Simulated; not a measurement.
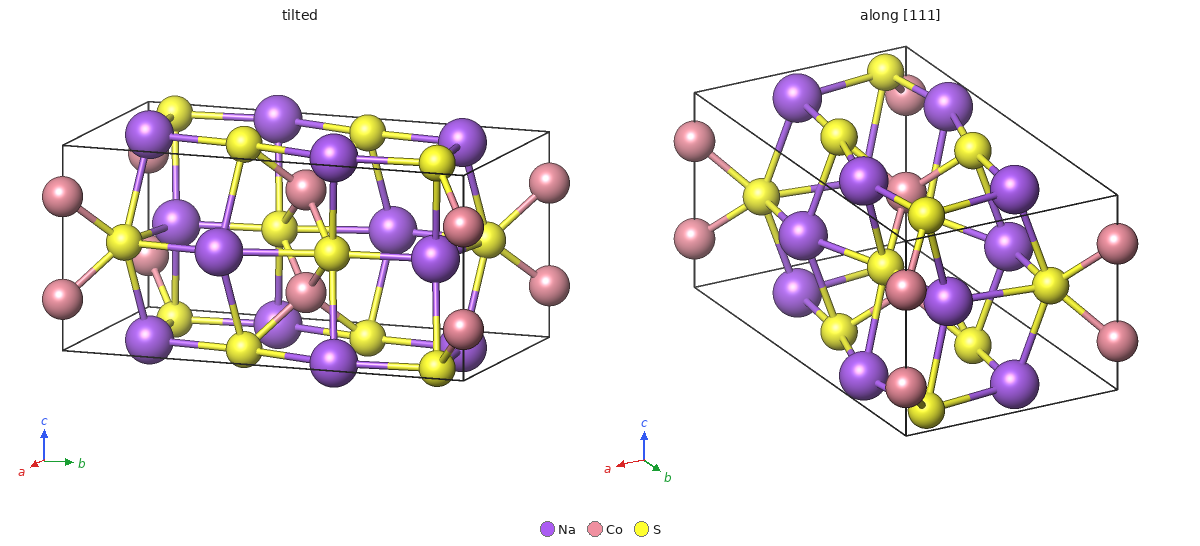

A ball-and-stick rendering, viewed slightly off an axis and along [111]. The edges of the conventional unit cell are marked. Cell: a = 6.372 Å, b = 11.435 Å, c = 5.572 Å, α = 90.00°, β = 90.00°, γ = 90.00°.

- Formula: Na2CoS2.
- Space group: Ibam (No. 72). Lattice: body-centred orthorhombic.
- Cell content: 8 Na, 4 Co, 8 S, that is 4 formula units.
- The numbers of neighbours within bonding distance are Na 5, Co 4 and S 7.

Starting structure: a structure listed in the Materials Project. Earlier steps of the study, as a rule a relaxation of our own, may have changed the cell and positions, so they can lie some per cent off the listed ones. The program was used for an electronic-structure calculation on it.

Time and hardware: the PBE single point behind this (10 atoms in its input) took 13 s (wall time) on one thread of AMD EPYC 9R45 (Zen 5), with a peak memory of 0.74 GiB. The host was shared, and the program was a development build.
